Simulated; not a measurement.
# SnS2: what the fields show

```
Sn S
1.0
     3.63900    0.00000    0.00000
    -1.81950    3.15147    0.00000
     0.00000    0.00000    5.86800
Sn S
1 2
Cartesian
  0.0000 0.0000 0.0000
  1.8195 1.0505 4.4010
  0.0000 2.1010 1.4670
```

Space group P-3m1; not relaxed (largest force 0.5 eV/Å); computed pressure about 8 GPa in this cell.

The calculation used an electronic-structure code, Kohn-Sham DFT of a periodic cell, rPW86-PBE, built-in PAW.

Core electrons are frozen (PAW), and the valence fields are smoothed inside the atomic spheres.

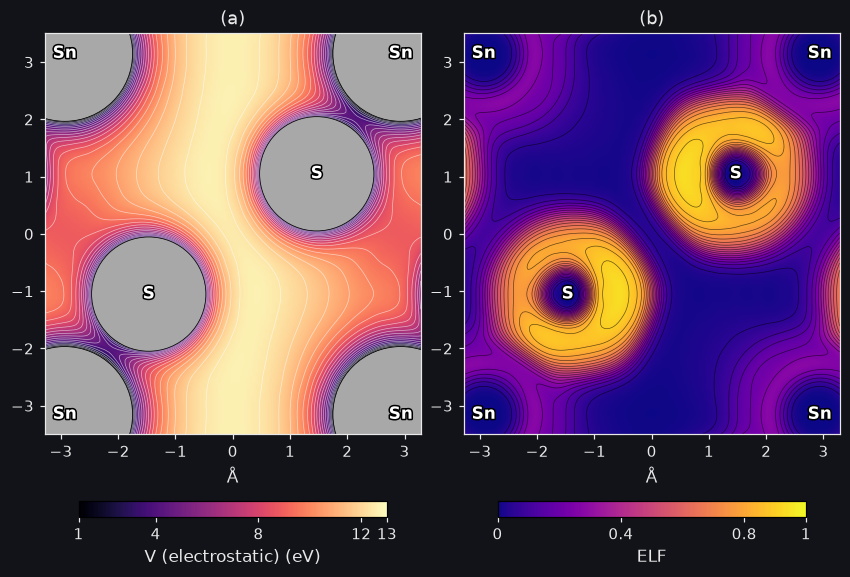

Figure 1. (a) electrostatic potential energy of an electron; (b) electron localisation function on the (110) plane of the conventional cell. Grey discs cover the atomic cores in the potential map.

Question: What do the fields say about this system?

Answer: The section cuts through Sn and S sites.
Sn–S (2.56 Å): the ELF peaks at about 0.90 in the valence shell of S, 0.8 Å from its nucleus, and is about 0.55 at the midpoint.
The ELF also peaks beside S, away from the bonds: lone-pair regions.
Outside the cores the potential energy rises away from the atoms and is highest about 2.1 Å from the nearest atoms; its zero is arbitrary.

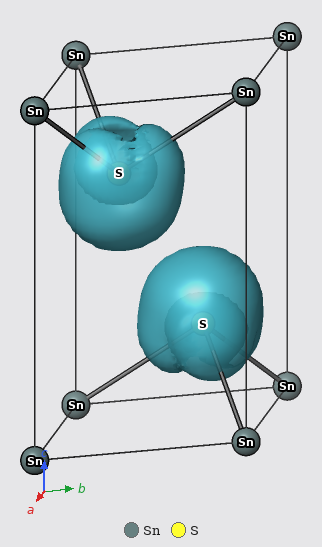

Figure 2. Isosurface of the ELF at 0.8 (cyan), seen slightly off an axis. Core shells and regions of very low density are left out. Sticks mark near contacts.

Question: Where are the electrons localised?

Answer: The ELF exceeds this value in two regions wrapped around S (the valence shell of each), counted in one cell of 3 atoms. Any copies at cell faces, edges or corners count once.

Question: Metal or insulator at this level of theory?

Answer: It is gapped, with a Kohn–Sham gap of 1.4 eV on the k-point mesh (the band edges may lie off the mesh, which would make the gap smaller).

Run time: the rPW86-PBE single point behind this (3 atoms in its input) took 3.8 s on 2 threads of Arm Neoverse N1, with a peak memory of 0.41 GiB. Command: `dft run input.yaml --threads 2 --pin off --max-ram 5120MiB --backend cpu --events-out ev --progress --plain --runs-dir out`. The host was shared with other jobs. The program was a development build.
